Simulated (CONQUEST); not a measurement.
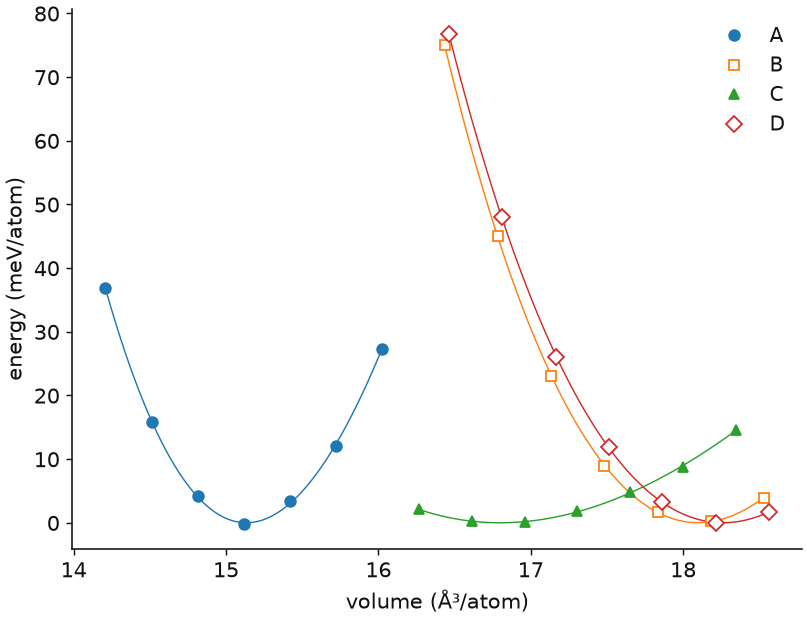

Plotted: energy against volume, with one curve for each compound, for InPd, KF, ScPt and TiRh (all in space group Pm-3m (No. 221)). The labels are replaced by letters.

How it was computed, with CONQUEST 1.3: DFT in numerical atomic orbitals with pseudopotentials, no spin polarisation; energies at scaled volumes of the given cell, shape and fractions fixed, counted from the fit's minimum, third-order Birch-Murnaghan fit. Level: PBE.

- occupations: Fermi–Dirac
- smearing width: 0.05 eV
- potentials: PseudoDojo NC PBE

Which letter stands for which compound?

Answer. A: TiRh; B: ScPt; C: KF; D: InPd.

Keep in mind: spin-orbit coupling left out, heavy elements (ScPt).

Cost: 4 timed runs behind this (PBE equation of state) needed 8.4 to 15 min of wall time each, on one thread of various AMD EPYC and Intel Xeon processors. The hosts were shared with other jobs.
